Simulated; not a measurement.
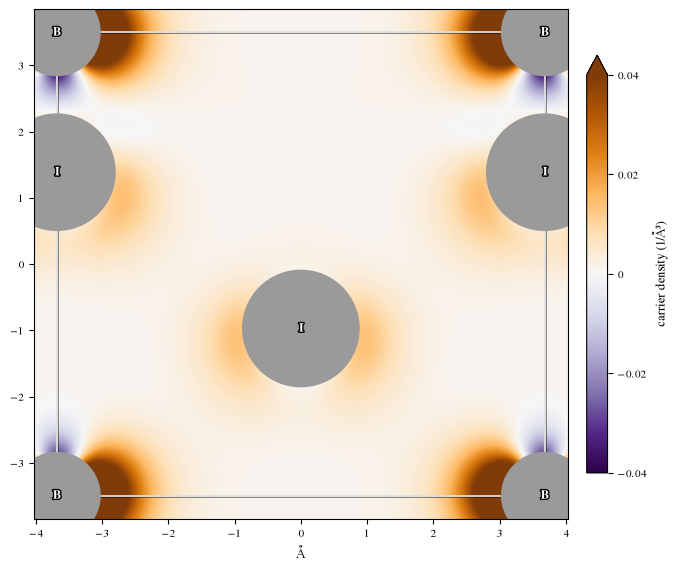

Figure. BI3. Where the extra electron sits when 0.5 electron is added to the 8-atom cell of the calculation (uniform compensating background, atoms fixed); the change of density for each carrier, counted positive where the carrier is: a map on the (11̄0) plane of the conventional cell, with grey discs over the atomic cores. Cores are masked to 0.7 Å (B) and 0.9 Å (I).

Space group P6_3/m.

Level of theory: DFT PBE, scalar-relativistic, plane waves, PAW.

In a PAW calculation such maps are meaningful between the atoms, not at the nuclei.

```
B I
1.0
     6.99090    0.00000    0.00000
    -3.49545    6.05430    0.00000
     0.00000    0.00000    7.36420
B I
2 6
Direct
  0.33333 0.66667 0.25000
  0.66667 0.33333 0.75000
  0.03930 0.35700 0.25000
  0.68230 0.03930 0.75000
  0.64300 0.68230 0.25000
  0.96070 0.64300 0.75000
  0.31770 0.96070 0.25000
  0.35700 0.31770 0.75000
```

Q: Describe the change of density.

A: Summed over atomic cells sized by the Bader volumes, the added electron divides as I about 85 % and B about 15 %; the most favoured element is B, which fills less than 10 % of the volume. Over the whole cell, outside the cores, it is densest at the edge of the masked core of B. The counter-flow of charge adds up to under 0.1 e for each carrier. These are shares of the net change, screening included; the states that take the carrier can be more concentrated. This is very heavy doping, far beyond the dilute limit.

Of two timed runs behind this (inputs of 8 atoms), the shorter needed 1.8 min of wall time and the longer 1.9 min, on 2 threads of Arm Neoverse N1. Launch command: `dft run input.yaml --threads 2 --pin off --max-ram 4096MiB --backend cpu --events-out ev --progress --plain --runs-dir out`. The hosts were shared, so the times are rough. The program was a development build.
